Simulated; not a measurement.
The structure in question:

```xyz
4
Lattice="4.1514 0.0000 0.0000 0.0000 4.1514 0.0000 0.0000 0.0000 5.4013" Properties=species:S:1:pos:R:3 pbc="T T T"
In    0.0000    0.0000    0.0000
P     0.0000    0.0000    2.7006
In    2.0757    2.0757    2.7006
P     2.0757    2.0757    0.0000
```

Question: Before looking at a picture, describe the arrangement of atoms.

Answer: The solid is InP. The structure has I4/mmm (No. 139) symmetry and a body-centred tetragonal lattice. The cell has 4 atoms, namely 2 In, 2 P. Each In atom has six P in a distorted octahedral arrangement at 2.70 to 2.94 Å around it. The neighbours of P are six In in a distorted octahedral arrangement at 2.70 to 2.94 Å. The bonds build a three-dimensional framework.

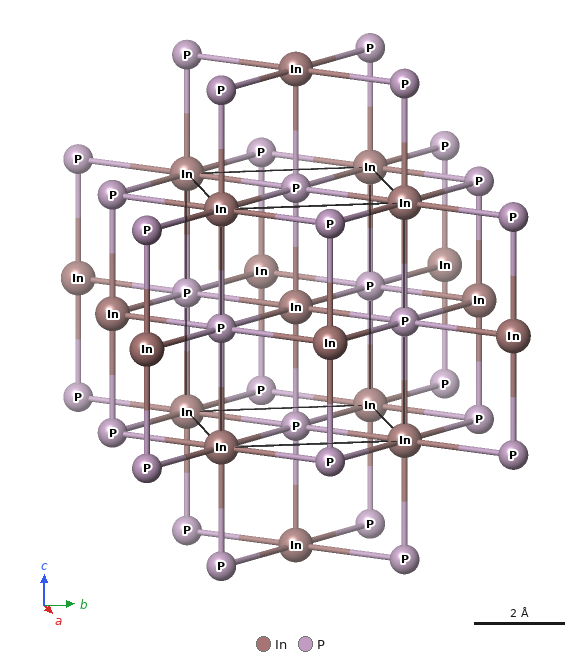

The crystal in a ball-and-stick representation, seen slightly off an axis. The edges of the conventional unit cell are marked. Bonds that leave the box are completed with the atoms at their other ends. Colours: indium brown, phosphorus pink.

The structure was taken from a structure as deposited in the Crystallography Open Database. The cell was then strained or its atoms displaced on purpose. A calculation with the program used it as input.

At this level of theory the cell isn't at rest (stretched, at -7 GPa), so its distances can differ from those at equilibrium, the more so the softer the solid.

Run time: the PBEsol single point behind this (2 atoms in its input) took 31 s of wall time on one thread of Intel Xeon at 2.5 GHz (Skylake/Cascade Lake), with a peak memory of 0.48 GiB. Command: `dft run input.yaml --threads 1 --pin off --max-ram 2560MiB --backend cpu --events-out ev --progress --plain --runs-dir out`. The host was shared with other jobs. The program was a development build.
